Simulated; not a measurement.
## Geometry relaxation, with input and output: Al₂Ru (part 1 of 2)

Al₂Ru (Fddd, 6 atoms in the cell), computed with DFT PBEsol, scalar-relativistic, plane waves, PAW, no spin polarisation.

The structure derives from a Materials Project entry. Figures and captions count atoms from 1; the log counts them from 0 in places.

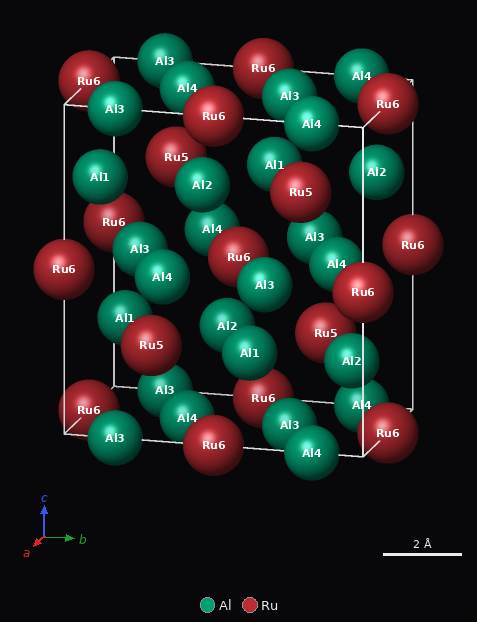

**Figure 1.** The starting structure (spheres-only view of the cell 4 times as large as that of the calculation, set on its symmetry axes, seen slightly off an axis; atoms are numbered from 1 in the order of the input).

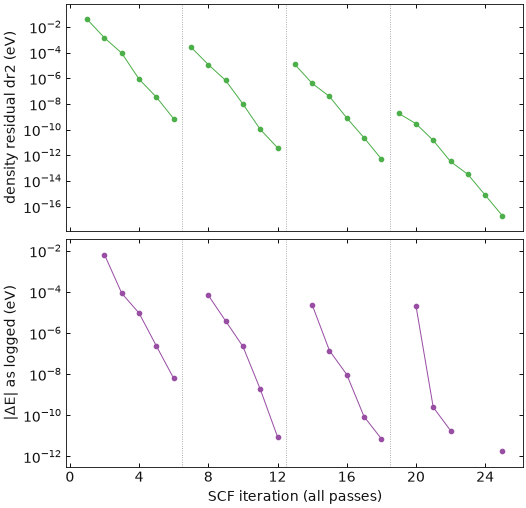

**Figure 2.** Convergence of the self-consistent field: density residual dr2 and size of the energy change against the SCF iteration. The dotted lines part the SCF passes of the relaxation: geometry steps, rejected trials and re-solves on a re-selected basis. The passes take 6, 6, 6 and 7 iterations.

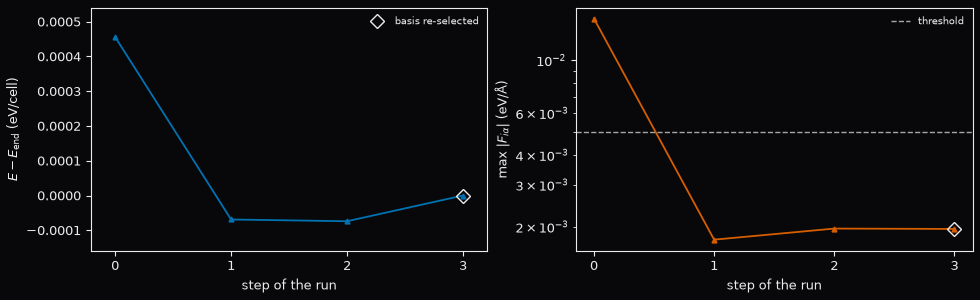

**Figure 3.** Progress of the relaxation, step by step (the first geometry is step 0 here and step 1 in the log). No atom moves by more than 0.005 Å relative to the cell. After 2 geometry steps the energy has fallen by 0.5 meV per cell of the calculation. Largest force component: 0.015 eV/Å at the start, 0.002 eV/Å at the end. The pressure goes from −0.53 to 0.00 GPa. A last SCF at the same geometry on a re-selected plane-wave basis shifts the energy by +0.1 meV per cell of the calculation.

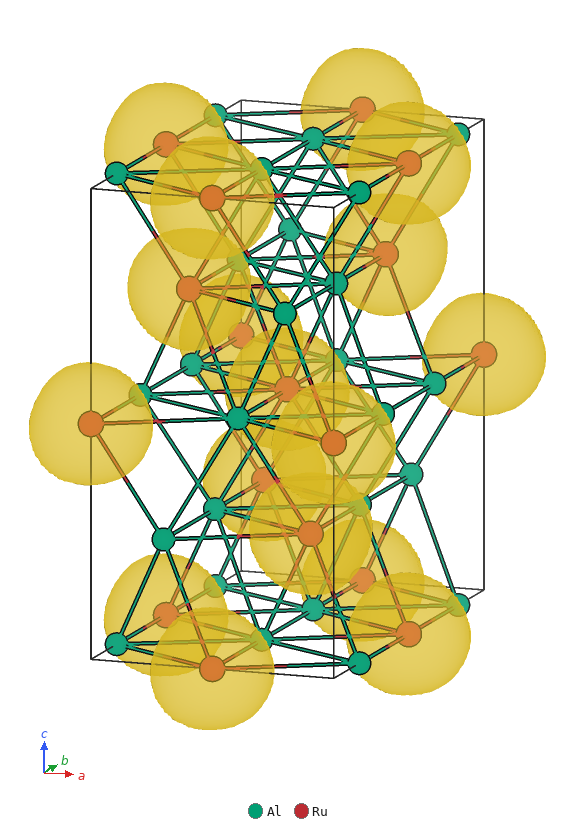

**Figure 4.** Isosurface of the valence charge density (pseudo) at 0.5 e/Å³ (yellow), seen slightly off an axis. Sticks mark near contacts. The outline is the cell set on symmetry axes. At this value the density breaks into separate islands; it holds about 60 % of the electrons treated as valence (semicore included). It is pinched off along the Al–Ru (2.57 Å), Al–Al (2.59 Å), Al–Ru (2.62 Å) and Al–Al (2.67 Å) contacts. On the grid the lowest density along these lines, outside the cores, is 0.29 e/Å³ (Al–Ru, 2.57 Å), 0.24 e/Å³ (Al–Al, 2.59 Å), 0.27 e/Å³ (Al–Ru, 2.62 Å) and 0.23 e/Å³ (Al–Al, 2.67 Å). In a PAW calculation such maps are meaningful between the atoms, not at the nuclei.

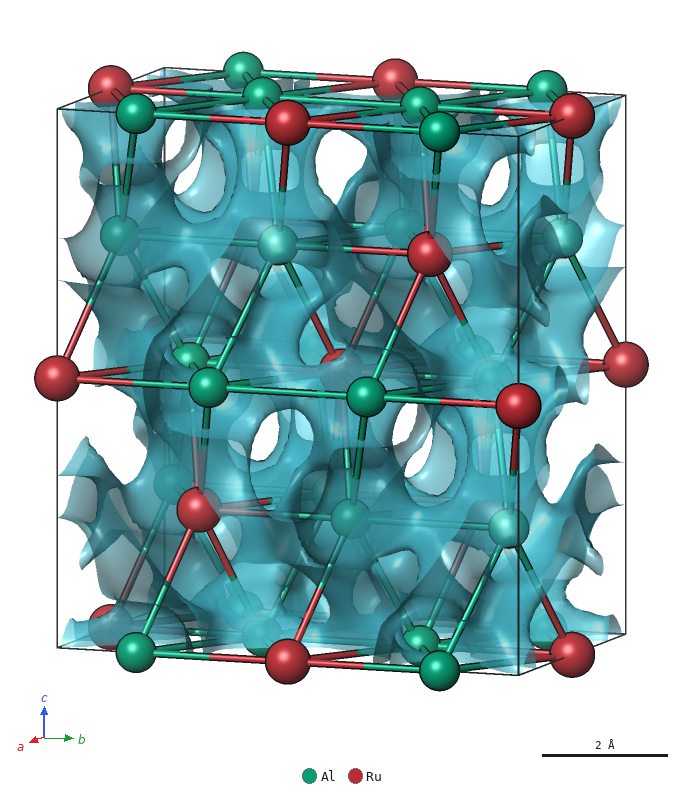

**Figure 5.** Isosurface of the electron localisation function at 0.5 (cyan), seen slightly off an axis. Core shells and regions of very low density are left out. Sticks mark near contacts. The outline is the cell set on symmetry axes. Values along some short contacts: Al–Ru (2.57 Å): the ELF is about 0.40 at the midpoint. Al–Al (2.59 Å): the ELF peaks at about 0.65 between the atoms.

These pictures come from the run below.

**Input**
```yaml
crystal:
  lattice:
    - [0.0, 3.9898374997, 4.3915250777]
    - [2.3524746913, 0.0, 4.3915250777]
    - [2.3524746913, 3.9898374997, 0.0]
  atoms:
    - { symbol: Al, position: [0.07906103, 0.42093897, 0.07906103] }
    - { symbol: Al, position: [0.42093897, 0.07906103, 0.42093897] }
    - { symbol: Al, position: [0.17093897, 0.82906103, 0.17093897] }
    - { symbol: Al, position: [0.82906103, 0.17093897, 0.82906103] }
    - { symbol: Ru, position: [0.75, 0.75, 0.75] }
    - { symbol: Ru, position: [0.5, 0.5, 0.5] }
basis:
  ecutwfc: 420
kpoints:
  mp_grid: { grid: [10, 10, 10] }
hamiltonian:
  xc: pbesol
scf:
  occupations: { method: gaussian, width: 0.01 }
output:
  forces: true
  stress: true
  eigenvalues: true
  write_density: true
  write_potential: true
  elf: true
  volumetric_format: npy
relax:
  adjacent_minimum: "off"
  f_tol: 0.005
  max_steps: 80
  cell: { stress_tol: 0.05 }
```

Launched with:
```bash
dft run input.yaml --threads 2 --pin off --max-ram 7168MiB --backend cpu --events-out ev --progress --plain --runs-dir out
```

**Output**
```
Engine: dft, x86_64-unknown-linux-gnu
Pseudopotentials: kind: paw
Pseudopotential: Al, paw, valence charge 3, recommended cutoff 420 eV (normal), Al.paw
Pseudopotential: Ru, paw, valence charge 16, recommended cutoff 420 eV (normal), Ru.paw
Functional definition: PBEsol
  exchange = pbesol_x
  correlation = pbesol_c
Crystal: 6 atoms, lattice volume = 82.438 Å³
Basis set: ecut = 420 eV, 1625 PW (Γ), exchange–correlation on 80×72×64 points (8 copies of the dense FFT grid, shifted against one another)
Bands: 28, of which v1, the nominal top of the filled ones, is band 22 counted from 1 (21 counted from 0)
Symmetry: 8 space group operations
Space group: Fddd (ITA 70), of the structure as read, at distance tolerance 4.4e-5 Å
k-points: 171 of 1000
Non-local potential: Al, projectors of the file, l = 0: 2, l = 1: 2, l = 2: 1
Non-local potential: Ru, projectors of the file, l = 0: 3, l = 1: 2, l = 2: 2, l = 3: 1
PAW form: soft (Blöchl's): semilocal exchange-correlation on the pseudo side does not see the compensation charge
PAW frozen core: Al, regenerated for the run's functional, and the local potential with it (the file was generated under x = pbe(κ = 0.804, μ = 0.2195149727645171), c = pbe(β = 0.06672455060314922))
PAW frozen core: Ru, regenerated for the run's functional, and the local potential with it (the file was generated under x = pbe(κ = 0.804, μ = 0.2195149727645171), c = pbe(β = 0.06672455060314922))
PAW one-centre angular grid: Al, 110 points (default); XC on 64 Gauss nodes
PAW one-centre angular grid: Ru, 590 points (default); XC on 64 Gauss nodes
Initial density: superposition of atomic densities (neutral atoms: chi_scale 0, normalization atom), corrected by the library's trained network
Initial wavefunctions: pseudopotential atomic-orbital guess
Functional: x = pbesol(κ = 0.804, μ = 0.12345679012345678), c = pbesol(β = 0.046)
SCF iter   1: F=—  HF=-13735.326425 eV  |F-HF|=—  |Δ(HF+E_count)|=         —  Δρ=6.57e-3  dr2=3.87e-2  ethr=1.77e-3  ⟨swp⟩=7.2  Hψ=22820  notcnv=0
preconditioner: auto → none  [insulator: Δε(μ)=0.159 eV  Ē_g=6.529 eV  σ=0.010 eV  W_gap=1.00  n_scr=16 (ndim 8)  ℏωp=21.6 eV  f_vac=0.000  D(μ)=0.00/eV (n_scr^D=0)  ε∞_Penn≈12.0]
SCF iter   2: F=—  HF=-13735.319922 eV  |F-HF|=—  |Δ(HF+E_count)|=   6.50e-3  Δρ=1.90e-3  dr2=1.40e-3  ethr=8.79e-5  ⟨swp⟩=3.0  Hψ=9223  notcnv=0  defer=250
SCF iter   3: F=—  HF=-13735.319836 eV  |F-HF|=—  |Δ(HF+E_count)|=   8.59e-5  Δρ=6.06e-4  dr2=9.00e-5  ethr=3.19e-6  ⟨swp⟩=2.3  Hψ=7715  notcnv=0  defer=250
SCF iter   4: F=—  HF=-13735.319826 eV  |F-HF|=—  |Δ(HF+E_count)|=   9.31e-6  Δρ=3.41e-5  dr2=8.40e-7  ethr=2.05e-7  ⟨swp⟩=1.3  Hψ=4629  notcnv=0  defer=250
iter 5 did not close the SCF: its close was put off for the readings that it lacked (scf_convergence_deferred on its scf_iter line)
SCF iter   5: F=-13735.319826 eV  HF=-13735.319826 eV  |F-HF|=1.31e-9  |Δ(HF+E_count)|=   2.36e-7  Δρ=1.04e-5  dr2=3.40e-8  ethr=1.91e-9  ⟨swp⟩=2.0  Hψ=8180  notcnv=0  defer=250
SCF iter   6: F=-13735.319826 eV  HF=-13735.319826 eV  |F-HF|=5.64e-11  |Δ(HF+E_count)|=   6.25e-9  Δρ=1.55e-6  dr2=6.95e-10  ethr=7.73e-11  ⟨swp⟩=8.6  Hψ=28592  notcnv=0
SCF 1 converged in 6 iterations: F = -13735.319826 eV  dr2 = 6.95e-10
  greatest PAW one-centre occupation: 0.999 electrons in one spin orbital (limit 2), on the Ru atom at site 5 (counted from 0), in its partial waves of l = 0
relax step   1: F+E_penalty+E_count = -13735.31982619 eV  Δ(F+E_penalty+E_count) = +0.000e0 eV  max|allowed force component| = 1.498e-2 eV/Å  Δτ_max = 0.0000 Å  P = -0.528 GPa  Ω = 82.438 Å³  (6 SCF iters, dr2 threshold 1.00e-7 eV, accepted)
Crystal: 6 atoms, lattice volume = 82.162 Å³
Basis set: ecut = 420 eV, 1621 PW (Γ), exchange–correlation on 80×72×64 points (8 copies of the dense FFT grid, shifted against one another)
Initial density: handed on by an earlier stage of this run
Initial wavefunctions: those handed on with the density
iter 1 solved again at ethr=6.02e-7 eV; its pass at ethr=3.10e-3 eV (dr2=2.65e-4 eV) is discarded
SCF iter   1: F=—  HF=-13735.320424 eV  |F-HF|=—  |Δ(HF+E_count)|=         —  Δρ=4.57e-4  dr2=2.65e-4  ethr=6.02e-7  ⟨swp⟩=2.1  Hψ=24415  notcnv=0
preconditioner: auto → none  [insulator: Δε(μ)=0.088 eV  Ē_g=6.550 eV  σ=0.010 eV  W_gap=1.00  n_scr=16 (ndim 8)  ℏωp=21.7 eV  f_vac=0.000  D(μ)=0.00/eV (n_scr^D=0)  ε∞_Penn≈12.0]
SCF iter   2: F=—  HF=-13735.320355 eV  |F-HF|=—  |Δ(HF+E_count)|=   6.91e-5  Δρ=1.21e-4  dr2=1.16e-5  ethr=6.02e-7  ⟨swp⟩=2.4  Hψ=6203  notcnv=0
SCF iter   3: F=—  HF=-13735.320351 eV  |F-HF|=—  |Δ(HF+E_count)|=   3.90e-6  Δρ=2.99e-5  dr2=6.85e-7  ethr=2.65e-8  ⟨swp⟩=2.2  Hψ=6658  notcnv=0
iter 4 did not close the SCF: its close was put off for the readings that it lacked (scf_convergence_deferred on its scf_iter line)
SCF iter   4: F=-13735.320351 eV  HF=-13735.320351 eV  |F-HF|=6.47e-9  |Δ(HF+E_count)|=   2.24e-7  Δρ=4.31e-6  dr2=9.83e-9  ethr=1.56e-9  ⟨swp⟩=2.2  Hψ=6820  notcnv=0
iter 5 did not close the SCF: its close was put off for the readings that it lacked (scf_convergence_deferred on its scf_iter line)
SCF iter   5: F=-13735.320351 eV  HF=-13735.320351 eV  |F-HF|=4.55e-11  |Δ(HF+E_count)|=   1.89e-9  Δρ=5.85e-7  dr2=1.05e-10  ethr=2.23e-11  ⟨swp⟩=2.2  Hψ=8510  notcnv=0
SCF iter   6: F=-13735.320351 eV  HF=-13735.320351 eV  |F-HF|=0.00e0  |Δ(HF+E_count)|=  9.09e-12  Δρ=1.18e-7  dr2=3.86e-12  ethr=1.00e-12  ⟨swp⟩=3.9  Hψ=21563  notcnv=0
SCF 2 converged in 6 iterations: F = -13735.320351 eV  dr2 = 3.86e-12
relax step   2: F+E_penalty+E_count = -13735.32035060 eV  Δ(F+E_penalty+E_count) = -5.244e-4 eV  max|allowed force component| = 1.767e-3 eV/Å  Δτ_max = 0.0008 Å  P = +0.097 GPa  Ω = 82.162 Å³  energy of the carried Pulay correction = +9.046e-5 eV  (6 SCF iters, dr2 threshold 6.00e-7 eV, accepted)
Crystal: 6 atoms, lattice volume = 82.205 Å³
iter 1 solved again at ethr=2.65e-8 eV; its pass at ethr=3.10e-3 eV (dr2=1.17e-5 eV) is discarded
```

Timing: a run of the PBEsol cell relaxation behind this (6 atoms in its input) took 29 s (wall time) on 2 threads of Intel Xeon 6975P-C (Granite Rapids), with a peak memory of 0.68 GiB. The host was shared with other jobs. The program was a development build.
